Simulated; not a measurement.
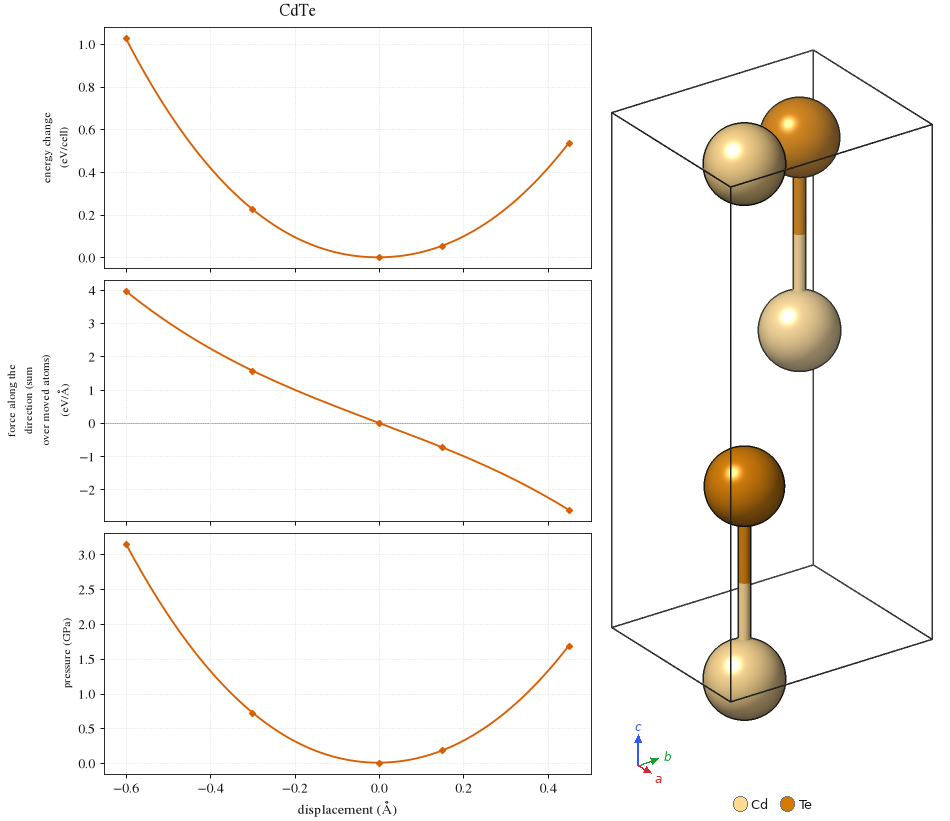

The figure shows the energy change, force along the direction (sum over moved atoms) and pressure against displacement for CdTe, space group P6_3mc (No. 186). The cell is drawn beside the plot.

Structure:
```yaml
crystal:
  lattice:
    - [2.29139, -3.96890, 0.00000]
    - [2.29139, 3.96890, 0.00000]
    - [0.00000, 0.00000, 7.51642]
  atoms:
    - { symbol: Cd, position: [0.83313, 0.16687, 0.00028] }
    - { symbol: Cd, position: [0.16687, 0.83313, 0.50028] }
    - { symbol: Te, position: [0.16638, 0.83362, 0.87472] }
    - { symbol: Te, position: [0.83362, 0.16638, 0.37472] }
```

Calculation: one atom of a crystal moved along a line, all else fixed, by plane-wave density functional theory with PAW datasets, free energies less that of the undisturbed cell, pressure positive in compression; scalar-relativistic. Level: PBEsol, no spin polarisation.

- wave cutoff: 420 eV
- k mesh: 6×6×4
- occupations: Gaussian
- smearing width: 0.05 eV
- k shift: (0, 0, 0) (mesh steps)
- start: relaxed
- moved atom: 3
- direction: (1, 0, 0) (Cartesian unit vector)

**Is the given structure stable along this path?**

Yes: the energy rises on both sides of the starting structure, which is therefore a minimum along this path.

**How does the force along the direction (sum over moved atoms) vary with displacement?**

It falls from 3.96 eV/Å at displacement −0.60 Å to −2.62 eV/Å at 0.45 Å, and changes sign near 0.00 Å.

**What does the pressure do across the range?**

It goes from 3.154 GPa at displacement −0.60 Å to 1.690 GPa at 0.45 Å, not monotonically, with a low of 0.006 GPa at 0.00 Å.

Run times: 5 of the runs behind this (PBEsol single point; inputs of 4 atoms) took 20 to 42 s of wall time each (median 31 s), on one thread of AMD EPYC 7R13 (Zen 3). Launch command: `dft run input.yaml --threads 1 --pin off --max-ram 2560MiB --backend cpu --events-out ev --progress --plain --runs-dir out`. The hosts were shared, so the times are rough. The program was a development build.
